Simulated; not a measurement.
System: BaLiF₃, space group Pm-3m (No. 221).

Input of the run:
```
crystal:
  lattice:
    - [3.98858164, 0.0, 0.0]
    - [0.0, 3.98858164, 0.0]
    - [0.0, 0.0, 3.98858164]
  atoms:
    - { symbol: Ba, position: [0.0, 0.0, 0.0] }
    - { symbol: F, position: [0.5, 0.0, 0.5] }
    - { symbol: F, position: [0.5, 0.5, 0.0] }
    - { symbol: F, position: [0.0, 0.5, 0.5] }
    - { symbol: Li, position: [0.5, 0.5, 0.5] }
hamiltonian:
  xc: pbe
  pseudopotentials: { kind: paw }
kpoints:
  mp_grid: { grid: [6, 6, 6] }
scf:
  occupations: { method: fixed }
output:
  eigenvalues: true
dielectric:
  method: response
```

Command:
```bash
dft run input.yaml --threads 2 --pin off --max-ram 5632MiB --backend cpu --events-out ev --progress --plain --runs-dir out
```

Method: Born effective charges by linear response at the zone centre, in units of the proton charge, Cartesian axes of the given cell; plane-wave DFT, no spin polarisation. Level: PBE.

k mesh 6×6×6; occupations fixed; potentials built-in PAW; wave cutoff 420 eV; density cutoff 1680 eV; program settings xc grid level 2, xc grid task field_response.

Describe the result: the mean Born effective charge of each atom. The cases: Ba; F 1; F 2; F 3; Li.

The largest in size is that of Ba, 2.76 e, and the charges add up to 0.00 e. F 1, F 2 and F 3 are equally anisotropic; for F 1: its diagonal components run from −1.39 to −1.04 e.

| atom | mean Born effective charge (e) | Born charge xx (e) | Born charge zz (e) |
| --- | --- | --- | --- |
| Ba | 2.76 | 2.762 | 2.762 |
| F 1 | −1.27 | −1.387 | −1.387 |
| F 2 | −1.27 | −1.387 | −1.038 |
| F 3 | −1.27 | −1.038 | −1.387 |
| Li | 1.05 | 1.051 | 1.051 |

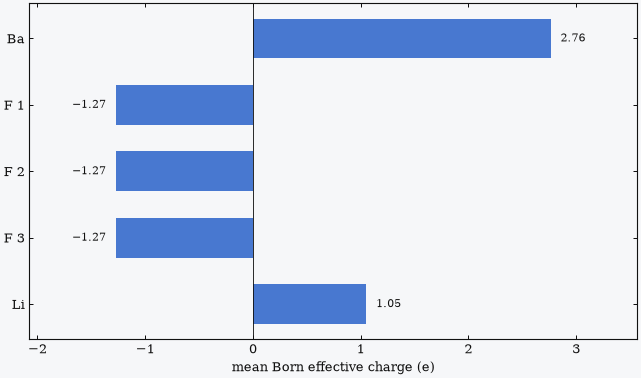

Keep in mind: spin-orbit coupling left out, heavy elements.

Run time: the run behind this (5 atoms in its input) needed 26 s (wall time) on 2 threads of Intel Xeon at 2.5 GHz (Skylake/Cascade Lake), with a peak memory of 0.51 GiB. The host was shared, and the program was a development build.
